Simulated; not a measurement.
Take the following structure.

```xyz
2
Lattice="4.3659 0.0000 0.0000 0.0000 4.3659 0.0000 0.0000 0.0000 4.5338" Properties=species:S:1:pos:R:3 pbc="T T T"
Tl    0.0000    0.0000    0.0000
I     2.1830    2.1830    2.2669
```

Question: Before looking at a picture, describe the arrangement of atoms.

Answer: This is TlI. Space group: P4/mmm (No. 123). Lattice: primitive tetragonal. With Z = 1, the cell contains 1 Tl, 1 I. Around each Tl lie eight I in a cubic arrangement at 3.83 Å. Each I atom has eight Tl in a cubic arrangement at 3.83 Å around it. The bonds build a three-dimensional framework.

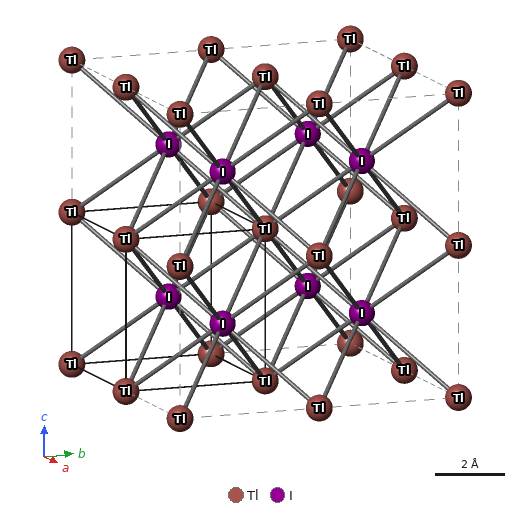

The image is a ball-and-stick drawing of a crystal, viewed slightly off an axis. The picture spans 2×2×2 cells, one conventional unit cell being drawn with solid lines.

Provenance: a structure as deposited in the Crystallography Open Database. The cell was then strained or its atoms displaced on purpose. It went into a calculation with the program.

The LDA single point behind this (2 atoms in its input) needed 3.7 s of wall time on one thread (processor not recorded). The program was a development build.
